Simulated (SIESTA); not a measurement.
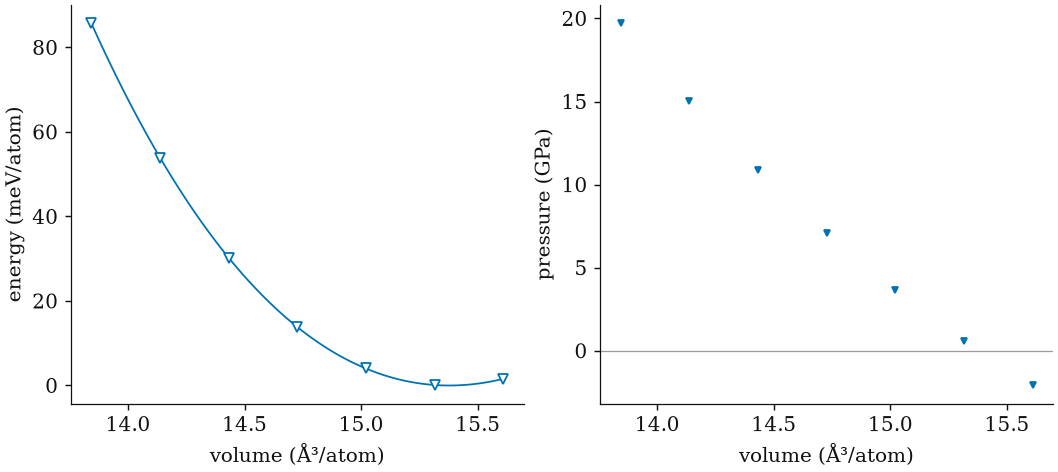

The plot gives the computed energy and pressure against volume for BaZrO₃, space group Pm-3m (No. 221).

Structure:
```yaml
crystal:
  lattice:
    - [4.19134, 0.00000, 0.00000]
    - [0.00000, 4.19134, 0.00000]
    - [0.00000, 0.00000, 4.19134]
  atoms:
    - { symbol: Ba, position: [0.00000, 0.00000, 0.00000] }
    - { symbol: Zr, position: [0.50000, 0.50000, 0.50000] }
    - { symbol: O, position: [0.50000, 0.50000, 0.00000] }
    - { symbol: O, position: [0.50000, 0.00000, 0.50000] }
    - { symbol: O, position: [0.00000, 0.50000, 0.50000] }
```

Calculation (SIESTA 5.4.2): DFT in numerical atomic orbitals with pseudopotentials, no spin polarisation; energies at scaled volumes of the given cell, shape and fractions fixed, counted from the fit's minimum, third-order Birch-Murnaghan fit. Level: PBE.

- k mesh: 6×6×6
- occupations: Fermi–Dirac
- smearing width: 0.05 eV
- potentials: PseudoDojo 0.4 standard, converted to PSML, two zetas on semicore shells
- program settings: basis DZP, mesh cutoff 800 Ry

What equilibrium volume and bulk modulus follow from the curve?

A third-order Birch–Murnaghan fit gives V0 = 15.38 Å³/atom, B0 = 149 GPa and B′ = 4.4.

Read off the course of the pressure.

It falls from 19.72 GPa at volume 13.84 Å³/atom to −2.09 GPa at 15.61 Å³/atom, and changes sign near 15.38 Å³/atom.

Limits of the calculation: mulliken charges mean little with such far-reaching orbitals.

The computed values:

```csv
volume (Å³/atom),energy (meV/atom),pressure (GPa)
13.84,85.74,19.72
14.14,53.93,15.03
14.43,30.25,10.85
14.73,13.83,7.09
15.02,4.02,3.65
15.32,0.12,0.59
15.61,1.58,-2.09
```

Timing: the PBE equation of state behind this (5 atoms in its input) took 10 min of wall time on one thread of Intel Xeon 6975P-C (Granite Rapids). The host was shared with other jobs.
